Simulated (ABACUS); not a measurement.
## Electronic-structure run, with input and output: NaF (part 2 of 2)

Continued. System: NaF (Fm-3m, 2 atoms in the cell). Method: Kohn-Sham DFT of a periodic cell, PBEsol, SSSP 1.3 efficiency PBE, no spin polarisation (ABACUS 3.10.1); cutoff 748.31 eV, 8×8×8 k-mesh, fermi-dirac of 0.05 eV. The structure derives from an entry of the Crystallography Open Database.

Geometry of the input (Å; fractional positions):
```
-2.3200  0.0000  2.3200
0.0000  2.3200  2.3200
-2.3200  2.3200  0.0000
Na 0.0000  0.0000  0.0000
F  0.5000  0.5000  0.5000
```

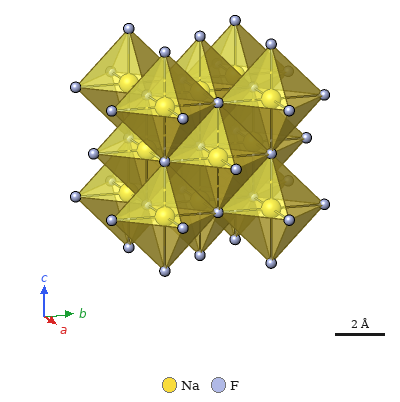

The structure as given in the input (polyhedral view of the cell 4 times as large as that of the calculation, set on its symmetry axes, seen slightly off an axis; polyhedra are completed across the faces of the cell).

Log, continued
```
----------------------------------------------------------
 E_KohnSham     -143.7519413408      -1955.8455007968
 E_Harris       -142.2158557555      -1934.9459842211
 E_Fermi        0.0229646532         0.3124501359
----------------------------------------------------------

 PW ALGORITHM --------------- ION=   1  ELEC=   2--------------------------------

 Density error is 0.120926198666
                          Error Threshold = 0.00111243689006
----------------------------------------------------------
     Energy           Rydberg                 eV
----------------------------------------------------------
 E_KohnSham     -143.7961176278      -1956.4465500163
 E_Harris       -145.4860126162      -1979.4387508795
 E_Fermi        0.3688358933         5.0182697752
----------------------------------------------------------

 PW ALGORITHM --------------- ION=   1  ELEC=   3--------------------------------

 Density error is 0.00201158453579
                          Error Threshold = 0.00075578874166
----------------------------------------------------------
     Energy           Rydberg                 eV
----------------------------------------------------------
 E_KohnSham     -143.8204174292      -1956.7771657758
 E_Harris       -143.6711273256      -1954.7459697123
 E_Fermi        0.3730837284         5.0760645372
----------------------------------------------------------

 PW ALGORITHM --------------- ION=   1  ELEC=   4--------------------------------

 Density error is 4.58072057048e-05
                          Error Threshold = 1.25724033487e-05
----------------------------------------------------------
     Energy           Rydberg                 eV
----------------------------------------------------------
 E_KohnSham     -143.8206816661      -1956.7807609037
 E_Harris       -143.8754183383      -1957.5254915343
 E_Fermi        0.3761854407         5.1182654977
----------------------------------------------------------

 PW ALGORITHM --------------- ION=   1  ELEC=   5--------------------------------

 Density error is 2.19363511498e-06
                          Error Threshold = 2.86295035655e-07
----------------------------------------------------------
     Energy           Rydberg                 eV
----------------------------------------------------------
 E_KohnSham     -143.8206906357      -1956.7808829407
 E_Harris       -143.8230491354      -1956.8129719756
 E_Fermi        0.3753781804         5.1072821586
----------------------------------------------------------

 PW ALGORITHM --------------- ION=   1  ELEC=   6--------------------------------

 Density error is 6.51836969084e-07
                          Error Threshold = 1.37102194686e-08
----------------------------------------------------------
     Energy           Rydberg                 eV
----------------------------------------------------------
 E_KohnSham     -143.8206912863      -1956.7808917922
 E_Harris       -143.8173934988      -1956.7360230914
 E_Fermi        0.3754906163         5.1088119267
----------------------------------------------------------

 PW ALGORITHM --------------- ION=   1  ELEC=   7--------------------------------

 Density error is 4.69128295066e-09
                          Error Threshold = 4.07398105677e-09
----------------------------------------------------------
     Energy           Rydberg                 eV
----------------------------------------------------------
 E_KohnSham     -143.8206913757      -1956.7808930091
 E_KS(sigma->0) -143.8206913757      -1956.7808930091
 E_Harris       -143.8202289444      -1956.7746013089
 E_band         -17.4417957243       -237.3078052021
 E_one_elec     -86.6974522294       -1179.5793524032
 E_Hartree      49.9520712219        679.6327955194
 E_xc           -23.4404017250       -318.9230268688
 E_Ewald        -83.6349086432       -1137.9113092564
 E_entropy(-TS) -0.0000000000        -0.0000000000
 E_descf        0.0000000000         0.0000000000
 E_exx          0.0000000000         0.0000000000
 E_Fermi        0.3754931712         5.1088466878
----------------------------------------------------------

 charge density convergence is achieved
 final etot is -1956.780893 eV
 EFERMI = 5.1088466878 eV
The vacuum level is 7.6385602297 eV

 STATE ENERGY(eV) AND OCCUPATIONS    NSPIN == 1
 1/8 kpoint (Cartesian) = 0.0000 0.0000 0.0000 (1211 pws)
       1       -46.2024     0.00390625
       2       -18.4433     0.00390625
       3       -18.0788     0.00390625
       4       -18.0788     0.00390625
       5       -18.0788     0.00390625
       6       0.701128     0.00390625
       7       0.701128     0.00390625
       8       0.701128     0.00390625
       9        6.79307    9.17937e-18
      10        19.4662        0.00000
      11        19.4662        0.00000
      12        19.4662        0.00000
      13        22.3136        0.00000
      14        24.4870        0.00000
      15        24.4870        0.00000
      16        27.2914        0.00000
      17        27.2914        0.00000
      18        27.2914        0.00000

 2/8 kpoint (Cartesian) = -0.12500 0.12500 0.12500 (1185 pws)
       1       -46.2005      0.0312500
       2       -18.6053      0.0312500
       3       -18.0806      0.0312500
       4       -18.0806      0.0312500
       5       -17.8979      0.0312500
       6       0.396736      0.0312500
       7       0.661632      0.0312500
       8       0.661632      0.0312500
       9        7.34583    1.16045e-21
      10        17.7222        0.00000
      11        19.7100        0.00000
      12        19.7100        0.00000
      13        23.9255        0.00000
      14        23.9255        0.00000
      15        24.2225        0.00000
      16        27.4476        0.00000
      17        28.0540        0.00000
      18        28.0540        0.00000

 3/8 kpoint (Cartesian) = -0.25000 0.25000 0.25000 (1164 pws)
       1       -46.1957      0.0312500
       2       -18.8191      0.0312500
       3       -18.0850      0.0312500
       4       -18.0850      0.0312500
       5       -17.6378      0.0312500
       6      -0.217777      0.0312500
       7       0.567597      0.0312500
       8       0.567597      0.0312500
       9        8.67064    3.61007e-33
      10        15.6321        0.00000
      11        20.2522        0.00000
      12        20.2522        0.00000
      13        23.2678        0.00000
      14        23.2678        0.00000
      15        24.8921        0.00000
      16        29.1387        0.00000
      17        29.3232        0.00000
      18        29.3232        0.00000

 4/8 kpoint (Cartesian) = -0.37500 0.37500 0.37500 (1155 pws)
       1       -46.1910      0.0312500
       2       -18.9635      0.0312500
       3       -18.0894      0.0312500
       4       -18.0894      0.0312500
       5       -17.4463      0.0312500
       6      -0.729023      0.0312500
       7       0.475372      0.0312500
       8       0.475372      0.0312500
       9        10.2337    9.56166e-47
      10        13.9657    3.67605e-79
      11        20.6019        0.00000
      12        20.6019        0.00000
      13        23.2265        0.00000
      14        23.2265        0.00000
      15        24.4452        0.00000
      16        28.3619        0.00000
      17        30.6640        0.00000
      18        30.6640        0.00000

 5/8 kpoint (Cartesian) = -0.50000 0.50000 0.50000 (1170 pws)
       1       -46.1891      0.0156250
       2       -19.0137      0.0156250
       3       -18.0912      0.0156250
       4       -18.0912      0.0156250
       5       -17.3763      0.0156250
       6      -0.920850      0.0156250
       7       0.437673      0.0156250
       8       0.437673      0.0156250
       9        11.2587    5.98369e-56
      10        12.9859    5.95596e-71
      11        20.6547        0.00000
      12        20.6547        0.00000
      13        23.3940        0.00000
      14        23.3940        0.00000
      15        24.2593        0.00000
      16        27.6984        0.00000
      17        32.2875        0.00000
      18        32.2875        0.00000

 6/8 kpoint (Cartesian) = 0.0000 0.0000 0.25000 (1179 pws)
       1       -46.1998      0.0234375
       2       -18.6177      0.0234375
       3       -18.0866      0.0234375
       4       -18.0866      0.0234375
       5       -17.8714      0.0234375
       6       0.346544      0.0234375
       7       0.634426      0.0234375
       8       0.634426      0.0234375
       9        7.51919    2.71621e-23
      10        17.5317        0.00000
      11        19.6098        0.00000
      12        19.6098        0.00000
      13        22.6893        0.00000
      14        24.8967        0.00000
      15        25.1232        0.00000
      16        27.7369        0.00000
      17        27.9823        0.00000
      18        27.9823        0.00000

[... levels at 2 further k points ...]

------------------------------------------------------------------------------------------
 TOTAL-FORCE (eV/Angstrom)
------------------------------------------------------------------------------------------
                       Na1         0.0000000000         0.0000000000         0.0000000000
                        F1         0.0000000000         0.0000000000         0.0000000000
------------------------------------------------------------------------------------------

----------------------------------------------------------------
 TOTAL-STRESS (KBAR)
----------------------------------------------------------------
         3.4992842121        -0.0000000000        -0.0000000000
         0.0000000000         3.4992842121        -0.0000000000
         0.0000000000         0.0000000000         3.4992842121
----------------------------------------------------------------
 TOTAL-PRESSURE: 3.499284 KBAR

 --------------------------------------------
 !FINAL_ETOT_IS -1956.7808930090611739 eV
 --------------------------------------------
```

Standard output
```
ABACUS v3.10.1

               Atomic-orbital Based Ab-initio Computation at UStc

 dft_functional readin is: pbesol
 dft_functional in pseudopot file is: PBE
 Please make sure this is what you need
 dft_functional readin is: pbesol
 dft_functional in pseudopot file is: PBE
 Please make sure this is what you need

%%%%%%%%%%%%%%%%%%%%%%%%%%%%%%%%%%%%%%%%%%%%%%%%%%%%%%%%%%%%%%%%%%%%%%%%%%%%%%%%%%%%%%%%%%%%%%%%%%%%%%%%%
 Warning: the number of valence electrons in pseudopotential > 1 for Na: [Ne] 3s1
 Pseudopotentials with additional electrons can yield (more) accurate outcomes, but may be less efficient.
 If you're confident that your chosen pseudopotential is appropriate, you can safely ignore this warning.
%%%%%%%%%%%%%%%%%%%%%%%%%%%%%%%%%%%%%%%%%%%%%%%%%%%%%%%%%%%%%%%%%%%%%%%%%%%%%%%%%%%%%%%%%%%%%%%%%%%%%%%%%

 UNIFORM GRID DIM        : 30 * 30 * 30
 UNIFORM GRID DIM(BIG)   : 45 * 45 * 45
 UNIFORM GRID DIM(DENSE) : 45 * 45 * 45
 ---------------------------------------------------------
 Self-consistent calculations for electrons
 ---------------------------------------------------------
 SPIN    KPOINTS         PROCESSORS  THREADS
 1       29              4           4
 ---------------------------------------------------------
 Use plane wave basis
 ---------------------------------------------------------
 ELEMENT NATOM       XC
 Na      1
 F       1
 ---------------------------------------------------------
 Initial plane wave basis and FFT box
 ---------------------------------------------------------
 -------------------------------------------
 SELF-CONSISTENT :
 -------------------------------------------
 START CHARGE      : atomic
 ITER       ETOT/eV          EDIFF/eV         DRHO
 DA1     -1.95584550e+03   0.00000000e+00   1.7799e-01
 DA2     -1.95644655e+03  -6.01049220e-01   1.2093e-01
 DA3     -1.95677717e+03  -3.30615759e-01   2.0116e-03
 DA4     -1.95678076e+03  -3.59512792e-03   4.5807e-05
 DA5     -1.95678088e+03  -1.22037043e-04   2.1936e-06
 DA6     -1.95678089e+03  -8.85143809e-06   6.5184e-07
 DA7     -1.95678089e+03  -1.21689083e-06   4.6913e-09
----------------------------------------------------------------
 TOTAL-STRESS (KBAR)
----------------------------------------------------------------
         3.4992842121        -0.0000000000        -0.0000000000
         0.0000000000         3.4992842121        -0.0000000000
         0.0000000000         0.0000000000         3.4992842121
----------------------------------------------------------------
 TOTAL-PRESSURE: 3.499284 KBAR
```

Results in brief

```json
{"quantity": "outcome", "value": "converged"}
{"quantity": "space group (tolerance 0.01 Å)", "value": "Fm-3m (225)"}
{"quantity": "electrons treated", "value": "16"}
{"quantity": "free energy", "value": "−1956.7809 eV"}
{"quantity": "Fermi energy of the self-consistent step", "value": "5.109 eV"}
{"quantity": "gap on the k-point mesh", "value": "6.09 eV"}
{"quantity": "pressure", "value": "0.35 GPa"}
{"quantity": "largest force (length of the vector)", "value": "under 0.001 eV/Å"}
```

Hardware used: 4 MPI ranks of AMD EPYC 7R43 (Zen 3). The host was shared with other jobs.
